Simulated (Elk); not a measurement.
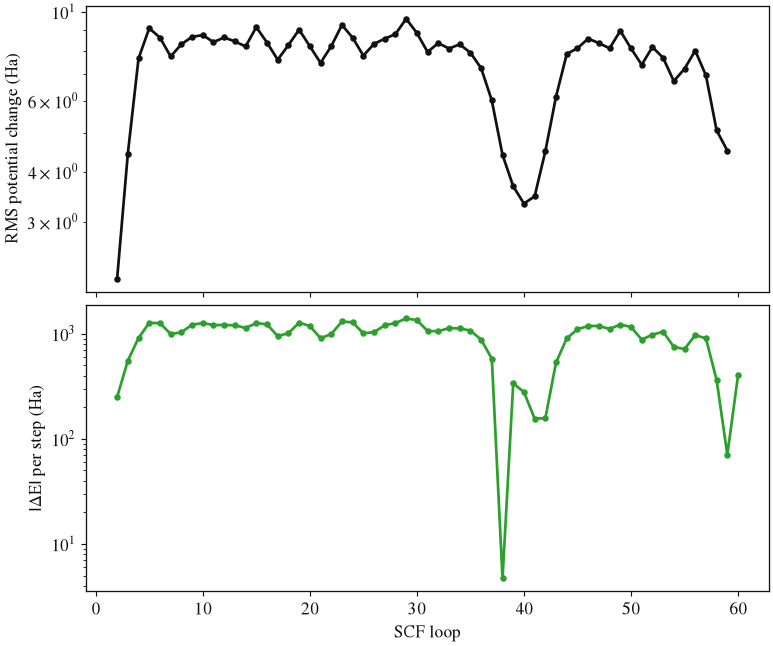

Figure. SCF loops of a calculation: RMS potential change, step-to-step change of the total energy. PaO (Fm-3m, 2 atoms in the cell); DFT, PBE, all-electron APW+lo, Dirac cores, scalar-relativistic bands (Elk); R·Gmax 8, smearing of 0.014 eV, 10×10×10 k-mesh. Setting under test: linear mixing, beta0 = 0.8. The target for the potential change is 10⁻⁶ Ha, and the program also tests an averaged energy change.

It did not converge: it stopped after 60 loops. The potential change never comes down: it stays between about 2.2 and 10. The potential change starts near 2.2 and ends near 5 Ha.

Run time: the Elk run behind this (2 atoms in its input) lasted 1.9 min of wall time on one thread (processor not recorded).
